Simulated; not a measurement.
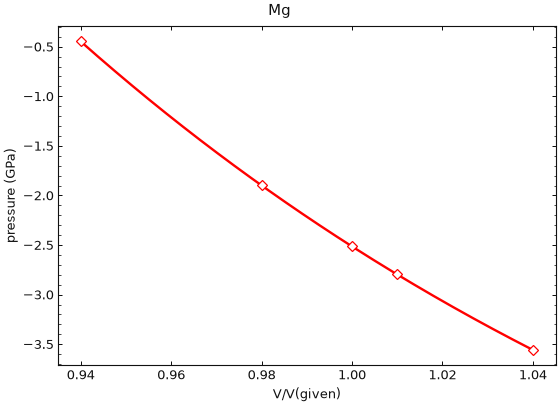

How it was computed, with an electronic-structure code: periodic Kohn-Sham DFT of a crystal at fixed atoms, scaled to the stated factor times the given cell; pressure positive in compression. Level: LDA.

```csv
setting,value
method,frozen-core PAW
relativity,scalar
k mesh,12×12×7
occupations,Fermi–Dirac
smearing width,0.05 eV
wave cutoff,420 eV
PAW set,soft_2
```

Cell as given: a = 3.209 Å, b = 3.209 Å, c = 5.210 Å, α = 90.00°, β = 90.00°, γ = 120.00°; 2 atoms.

Caption: Pressure against V/V(given) for Mg, space group P6_3/mmc (No. 194).

V(given) is 23.24 Å³/atom.

The pressure falls from −0.447 GPa at V/V(given) 0.94 to −3.558 GPa at 1.04.

Limits of the calculation: PAW files made with PBE; no gap: field gradients move with the k mesh; the volumes run don't bracket the minimum of the energy, so any equilibrium value is extrapolated; the atomic fractions, and in a volume scan the shape, are frozen while scaling, which makes layered, chain and framework solids too stiff.

Input of one of the runs behind the figure:
```
crystal:
  lattice:
    - [3.2092715325, 0.0, 0.0]
    - [-1.6046357662, 2.7793106748, 0.0]
    - [0.0, 0.0, 5.21033]
  atoms:
    - { symbol: Mg, position: [0.3333333333, 0.6666666667, 0.25] }
    - { symbol: Mg, position: [0.6666666667, 0.3333333333, 0.75] }
kpoints:
  mp_grid: { grid: [12, 12, 7] }
  band_path:
    path:
      - [0.0, 0.0, 0.0]
      - [0.5, 0.0, 0.0]
      - [0.3333333333, 0.3333333333, 0.0]
      - [0.0, 0.0, 0.0]
      - [0.0, 0.0, 0.5]
      - [0.5, 0.0, 0.5]
      - [0.3333333333, 0.3333333333, 0.5]
      - [0.0, 0.0, 0.5]
      - [0.5, 0.0, 0.5]
    npoints: 14
scf:
  occupations: { method: fermi_dirac, width: 0.05 }
hamiltonian:
  xc: lda
  pseudopotentials: { kind: paw }
output:
  forces: true
  stress: true
  eigenvalues: true
  efg: { contact_densities: true }
  populations: true
  bader: true
  dos: { projected: true, de: 0.2, e_range: [-14, 8] }
  write_density: true
  write_potential: true
  elf: true
  volumetric_format: npy
```

Launched with:
```bash
dft run input.yaml --threads 1 --pin off --max-ram 3072MiB --backend cpu --events-out ev --progress --plain --runs-dir out
```

Time and hardware: 5 timed runs behind this (inputs of 2 atoms) needed 1.4 to 7.1 s of wall time each (median 1.7 s), on one thread of Intel Xeon 6975P-C (Granite Rapids). The hosts were shared with other jobs. The program was a development build.
